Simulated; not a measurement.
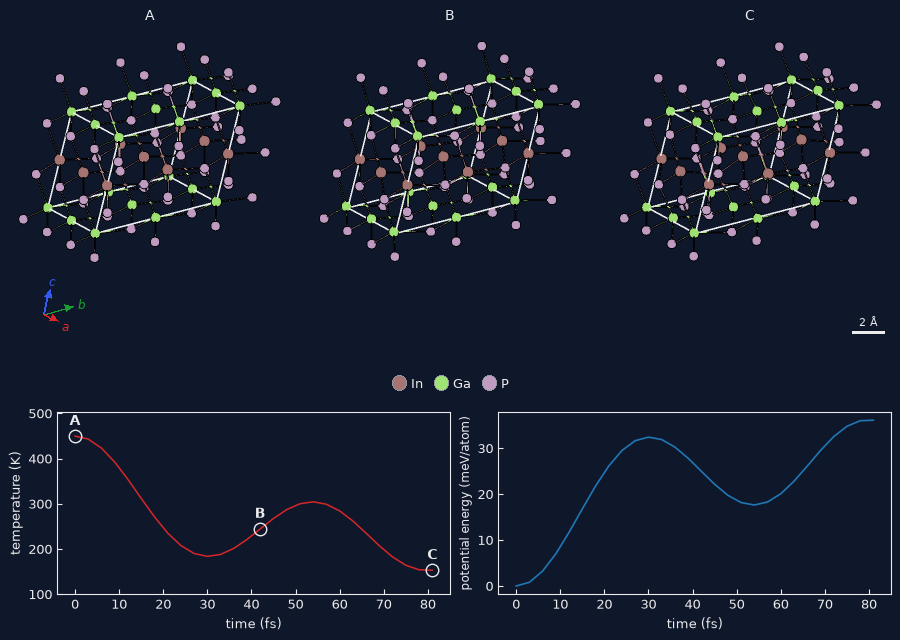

Molecular dynamics of a 16-atom cell of InGaP$_{2}$ (set up in R3m), 81 fs long. Frames (A at 0 fs, B at 42 fs, C at 81 fs) and the history of the run. A ball-and-stick model of the reduced simulation cell, seen slightly off an axis. Bonds to atoms that aren't drawn are left out. Lengths and directions refer to the drawn axes.

Level of theory: DFT PBE, scalar-relativistic, plane waves, PAW. Run with plane-wave cutoff 420 eV; k-point mesh 3 × 3 × 2; Fermi-Dirac smearing 0.0388 eV; volume 1.01 times that of the reference cell; constant energy (NVE); velocities drawn for 450 K; time step 3 fs.

### Describe the run.

In the second half of the run the atoms are, in the root-mean-square, this far from where they began (common drift taken out): In 0.16 Å, Ga 0.16 Å, P 0.14 Å. The run lasts only 81 fs, too short to tell vibration from diffusion. Over the second half the temperature averages 239 K (spread ±55 K). The first frame carries almost no forces, so kinetic energy first flows into potential energy: the temperature drops from 450 to 184 K within 30 fs, and without a thermostat its mean stays below the start. The potential energy still changes at the end, so equilibrium isn't shown. The potential energy in the second half lies on average 25.6 meV per atom above the first frame. The mean pressure there is −0.4 GPa. The total energy stays between 0 and 0.2 meV per atom of its start. A straight-line fit has a slope that amounts to +0.051 meV per atom over 81 fs (0.2 % of the mean kinetic energy), and the ripple about it is 0.6 % of the kinetic energy's fluctuation. With a drift under 2 % and a ripple under 7 %, the integration is accurate.

The run took about 4 core-minutes on a shared host.
